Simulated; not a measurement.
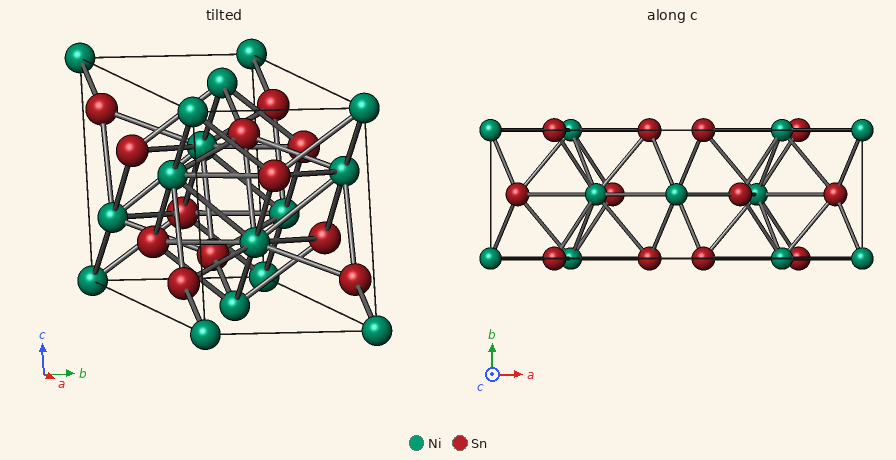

Structure drawing (ball-and-stick), viewed slightly off an axis and along the c axis. The frame is the conventional unit cell; atoms at its boundary are shown with their periodic copies. Cell: a = 12.31 Å, b = 4.10 Å, c = 5.27 Å, α = 90.00°, β = 105.17°, γ = 90.00°.

The structure comes from a structure as deposited in the Crystallography Open Database. Earlier steps of the study may have refined or changed the cell and positions. It went into a calculation with the program.

**Describe the crystal.**

The material is Ni3Sn4. It is base-centred monoclinic, space group C2/m (No. 12). The cell comprises 2 formula units: 6 Ni, 8 Sn. Each Sn atom is coordinated by five Ni at about 2.6 to 2.8 Å. Ni takes two kinds of site: 2a with six Sn and two Ni in a distorted cubic arrangement (about 2.6 Å to Sn, 2.8 Å to Ni); 4i with seven Sn and three Ni (about 2.7 to 2.8 Å to Sn, 2.7 to 2.8 Å to Ni). Some metal-metal contacts may not be counted. The bonds build a three-dimensional framework.

Run with DFT PBE, scalar-relativistic, plane waves, PAW and these settings: wavefunction cutoff 420 eV, k-points about 0.16 Å⁻¹ apart, Gaussian smearing of 0.1 eV, no spin polarisation (a spin-restricted run, not always the ground state).

**Does it come out as a metal, or with a gap?**

No gap: in this calculation bands cross the Fermi level.

**Give the Bader charge of each element.**

Ni -0.42 to -0.37 e; Sn +0.29 e.

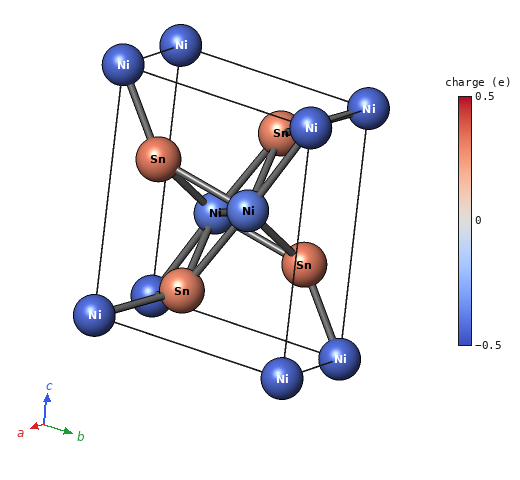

The atoms coloured by those charges. The run's cell of 7 atoms is drawn in a reduced setting, so axes and origin can differ from the first picture.

**Are forces and stress small enough to call this relaxed?**

Yes. The largest force is 0.01 eV/Å. The pressure is 0.0 GPa, close to zero.

A run of the PBE single point behind this (7 atoms in its input) needed 2 min (wall time) on 4 threads of Arm Neoverse V2, with a peak memory of 2.4 GiB. The command was `dft run input.yaml --threads 4 --pin off --max-ram 8192MiB --backend cpu --events-out ev --progress --plain --runs-dir out`. The host was shared, and the program was a development build.
